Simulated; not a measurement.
A series of calculations on InGaP₂

Part 1: Relaxation

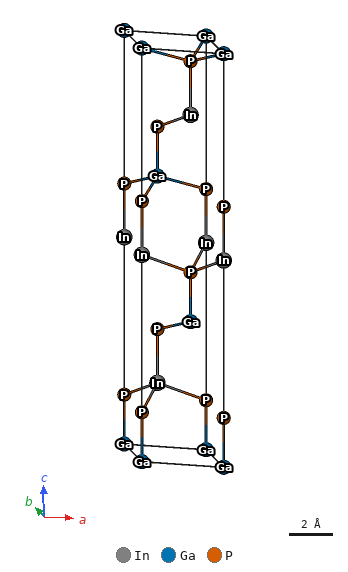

Crystalline InGaP₂ (set up in R3m), before the relaxation. The picture is a ball-and-stick view of the conventional cell (3 times the calculation's cell), seen slightly off an axis. Lengths and directions refer to the drawn axes.

Computed with DFT PBEsol, scalar-relativistic, plane waves, PAW.

Input
```yaml
crystal:
  lattice:
    - [2.0273717651, 1.1705036343, 6.6343427726]
    - [-2.0273717651, 1.1705036343, 6.6343427726]
    - [0.0, -2.3410072687, 6.6343427726]
  atoms:
    - { symbol: In, position: [0.500247, 0.500247, 0.500247] }
    - { symbol: Ga, position: [0.000219, 0.000219, 0.000219] }
    - { symbol: P, position: [0.119575, 0.119575, 0.119575] }
    - { symbol: P, position: [0.629958, 0.629958, 0.629958] }
basis:
  ecutwfc: 420
kpoints:
  mp_grid: { grid: [12, 12, 12] }
hamiltonian:
  xc: pbesol
scf:
  occupations: { method: gaussian, width: 0.02 }
output:
  forces: true
  stress: true
  eigenvalues: true
relax:
  adjacent_minimum: "off"
  f_tol: 0.005
  max_steps: 80
  cell: { stress_tol: 0.05 }
```

Launched with:
```bash
dft run input.yaml --threads 1 --pin off --max-ram 2560MiB --backend cpu --events-out ev --progress --plain --runs-dir out
```

> What does the optimiser find from here?

The atom that moves furthest relative to the cell is In1 (0.009 Å along +c). Largest moves by element: In 0.009 Å, P 0.004 Å, Ga 0.003 Å. Cell: a = b 4.055 → 3.999 Å (−1.4 %), c 19.903 → 19.686 Å (−1.1 %). Volume −3.8 %. Among the contacts that change: In1–P4 2.582 → 2.542 Å, Ga2–P4 2.454 → 2.420 Å, In1–P3 2.523 → 2.495 Å, Ga2–P3 2.376 → 2.348 Å. The space group stays R3m (No. 160). Over 3 accepted moves (4 points after the start) the energy falls by 7.6 meV per atom. Largest force component: 0.057 eV/Å at the start, 0.0011 eV/Å at the end. The pressure goes from −2.60 to −0.01 GPa. The SCF was repeated once at an unchanged geometry on a basis and grid sized afresh for the cell, which shifted the energy by 0.2 meV per atom at most. Cost: 63 s on 1 thread of AMD EPYC 9R45 96-Core Processor (Zen 5), with other jobs on the host, peak memory 0.69 GiB.

After the run, drawn alike:

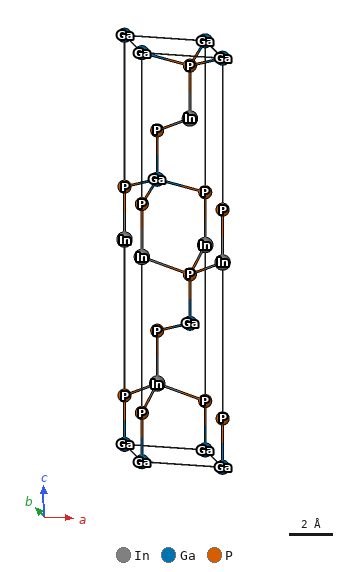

Part 2: Relaxation

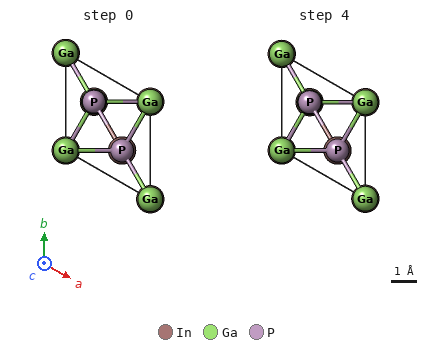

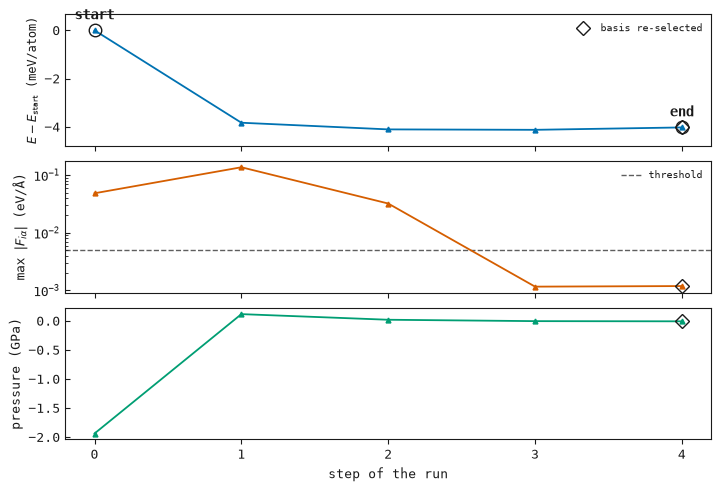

First and last geometry of a relaxation of crystalline InGaP₂ (set up in R3m), with the history of the run. The picture is a ball-and-stick view of the conventional cell (3 times the calculation's cell), seen along the c axis. Lengths and directions refer to the drawn axes.

Level of theory: DFT r2SCAN, scalar-relativistic, plane waves, PAW. (plane-wave cutoff 500 eV; k-point mesh 12 × 12 × 12; occupations gaussian; smearing width 0.02 eV; no spin polarisation; cell and atoms relaxed; force threshold 0.005 eV/Å; at most 80 steps)

What do the curves and the structures tell?

It converged. The atom that moves furthest relative to the cell is the In atom (0.007 Å along +c). By element the largest moves are In 0.007 Å, P 0.005 Å. Ga stays in place. Cell: a = b 4.055 → 4.014 Å (−1.0 %), c 19.903 → 19.765 Å (−0.7 %). Volume −2.7 %. Some distances before and after: In–P 2.582 → 2.554 Å, Ga–P 2.454 → 2.430 Å, Ga–P 2.376 → 2.353 Å, In–P 2.523 → 2.504 Å. The space group stays R3m (No. 160). Over 3 accepted moves (4 points after the start) the energy falls by 4.0 meV per atom. Largest force component: 0.049 eV/Å at the start, 0.0012 eV/Å at the end. Pressure: −1.94 GPa at the start and −0.01 GPa at the end. The SCF was repeated once at an unchanged geometry on a basis and grid sized afresh for the cell, which shifted the energy by 0.1 meV per atom at most. The run took 7.4 min on 1 thread of AMD EPYC 7R43 64-Core Processor (Zen 3), with other jobs on the host, peak memory 0.89 GiB.

| step | E − E(0), meV/atom | largest force component, eV/Å | pressure, GPa | volume, Å³/atom | note |
| --- | --- | --- | --- | --- | --- |
| 0 | 0.00 | 0.0486 | -1.94 | 23.615 |  |
| 1 | -3.83 | 0.1375 | 0.12 | 22.953 |  |
| 2 | -4.10 | 0.0323 | 0.02 | 22.969 |  |
| 3 | -4.12 | 0.0012 | 0.00 | 22.980 |  |
| 4 | -4.02 | 0.0012 | -0.01 | 22.980 | same geometry, new basis |

Part 3: A change

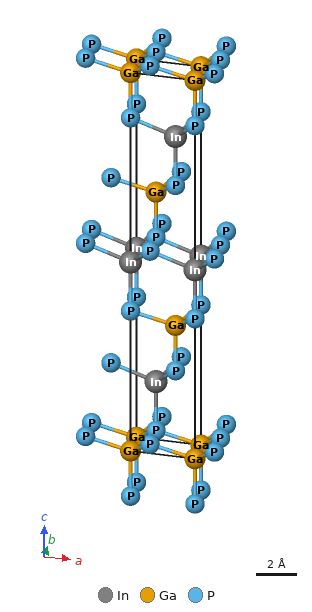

The starting point is a crystal of InGaP2 (set up in R3m). A ball-and-stick model of the cell of the calculation, seen from a free direction.

Level of theory: DFT PBEsol, scalar-relativistic, plane waves, PAW. Set-up: plane-wave cutoff 420 eV; k-point mesh 12 × 12 × 2; occupations gaussian; smearing width 0.02 eV; no spin polarisation.

Change: Biaxial strain in the a–b plane, −2.0 %, is applied. The c axis and the atoms are relaxed.

Q: What does the calculation give for the changed structure?

A: The drawn cell changes as follows: a = b 3.999 → 3.919 Å (−2.0 %), c 19.686 → 19.901 Å (+1.1 %); the volume changes by −2.9 %. The largest moves relative to the cell, 0.023 Å, are those of In atoms. Largest moves by element: In 0.023 Å, P 0.021 Å, Ga 0.010 Å. Near-neighbour distances before and after: Ga–P 2.420 → 2.386 Å, In–P 2.495 → 2.473 Å, In–P 2.542 → 2.535 Å, Ga–P 2.348 → 2.343 Å. The space group stays R3m (No. 160). The energy rises by 9.1 meV per atom. The pressure goes from 0.0 to 2.2 GPa. The principal stresses (compression positive) are 0.0 GPa along c and 3.3 GPa across it.

The changed structure in the same view:

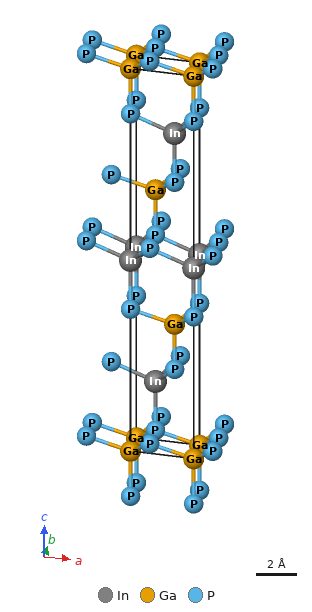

Part 4: Series

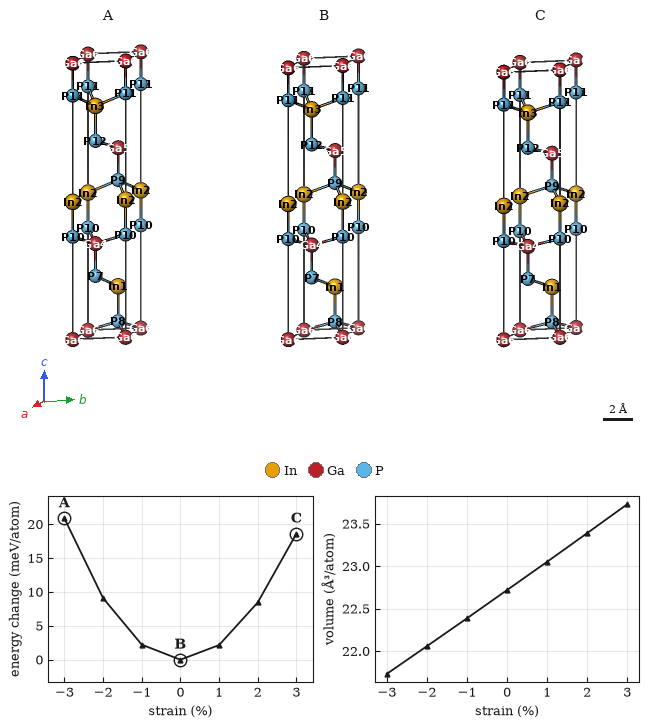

Members of a series of calculations on solid InGaP₂ (set up in R3m), marked on the first curve. Style: ball-and-stick. Shown: the cell of the calculation, slightly off an axis.

Theory: DFT PBEsol, scalar-relativistic, plane waves, PAW. Set-up: plane-wave cutoff 420 eV; k-point mesh 12 × 12 × 2; occupations gaussian; smearing width 0.02 eV; no spin polarisation.

Describe the series.

Biaxial strain in the a–b plane, c and atoms relaxed. A (strain −3.0 %): energy change 20.9 meV/atom, volume 21.73 Å³ per atom. B (strain 0.0 %): energy change 0.0 meV/atom, volume 22.72 Å³ per atom. C (strain 3.0 %): energy change 18.6 meV/atom, volume 23.73 Å³ per atom. The rest compares A with C. The volume changes by +9.2 %, with a = b 3.879 → 4.119 Å (+6.2 %), c 20.014 → 19.381 Å (−3.2 %). Near-neighbour distances before and after: Ga–P 2.369 → 2.475 Å, In–P 2.464 → 2.533 Å, In–P 2.532 → 2.549 Å.
